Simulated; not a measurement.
## Electronic structure of HfTe2 in real space

Input file:

```
crystal:
  lattice:
    - [3.9924001523, 0.0, 0.0]
    - [-1.9962000762, 3.457519954, 0.0]
    - [0.0, 0.0, 7.03236271]
  atoms:
    - { symbol: Hf, position: [0.0, 0.0, 0.0] }
    - { symbol: Te, position: [0.6666666667, 0.3333333333, 0.75269935] }
    - { symbol: Te, position: [0.3333333333, 0.6666666667, 0.24730065] }
hamiltonian:
  xc: pbe
  pseudopotentials: { kind: paw }
kpoints:
  mp_grid: { grid: [8, 8, 4] }
scf:
  occupations: { method: gaussian, width: 0.024 }
output:
  forces: true
  stress: true
  eigenvalues: true
  write_density: true
  write_potential: true
  elf: true
  volumetric_format: npy
```

Run with:

```sh
dft run input.yaml --threads 2 --pin off --max-ram 5632MiB --backend cpu --events-out ev --progress --plain --runs-dir out
```

Below, planes, directions and counts refer to the conventional cell (a = 3.99 Å, b = 3.99 Å, c = 7.03 Å, α = 90.00°, β = 90.00°, γ = 120.00°).

Space group P-3m1; a structure from a database of computed crystals, not necessarily the ambient phase.

Level of theory: the program Kohn-Sham DFT of a periodic cell, PBE, built-in PAW.

In a PAW calculation such maps are meaningful between the atoms, not at the nuclei.

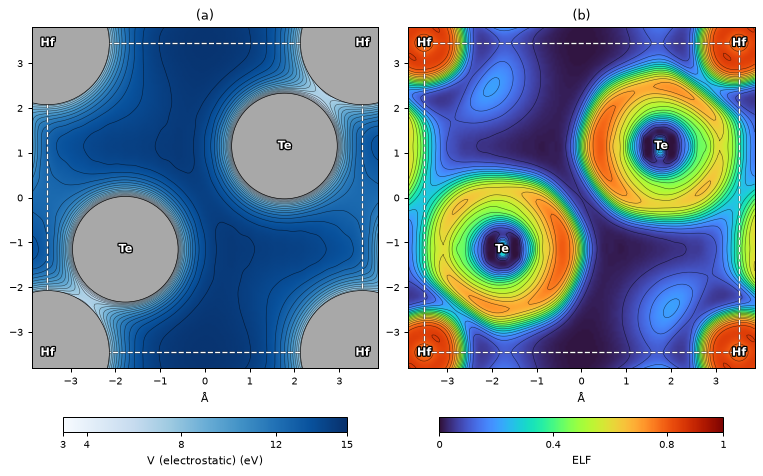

Figure 1. (a) electrostatic potential (local pseudopotential plus Hartree) felt by an electron; (b) electron localisation function on the (110) plane of the conventional cell. Grey discs cover the atomic cores in the potential map.

> Interpret the plot.

Atoms in the plane: Hf and Te. Hf–Te (2.89 Å): the ELF peaks at about 0.70 in the valence shell of Te, 1.3 Å from its nucleus, and is about 0.60 at the midpoint. The features right at Hf lie inside the PAW spheres, where the map follows smoothed inner orbitals and isn't to be read closely. Outside the cores the potential energy rises away from the atoms and is highest about 2.9 Å from the nearest atoms; its zero is arbitrary.

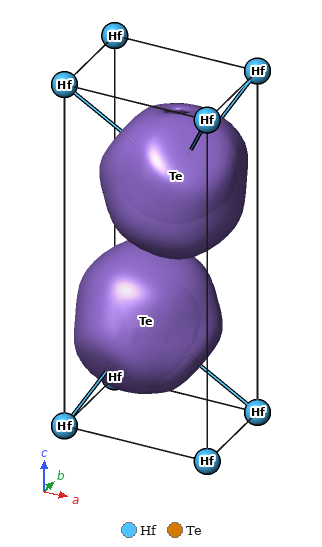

Figure 2. Isosurface of the electron localisation function at 0.6 (purple), seen at an oblique angle. Only the valence region is drawn (cores and ρ < 0.01 e/Å³ removed). Sticks mark near contacts.

> Identify the bonds, lone pairs and shells in this picture.

At this value the surface marks out two regions wrapped around Te (the valence shell of each), counted in one cell of 3 atoms. Regions shared between cells count once.

Cost: the PBE single point behind this (3 atoms in its input) took 8.8 s (wall time) on 2 threads of Intel Xeon at 2.5 GHz (Skylake/Cascade Lake), with a peak memory of 0.46 GiB. The host was shared, so the time is rough. The program was a development build.
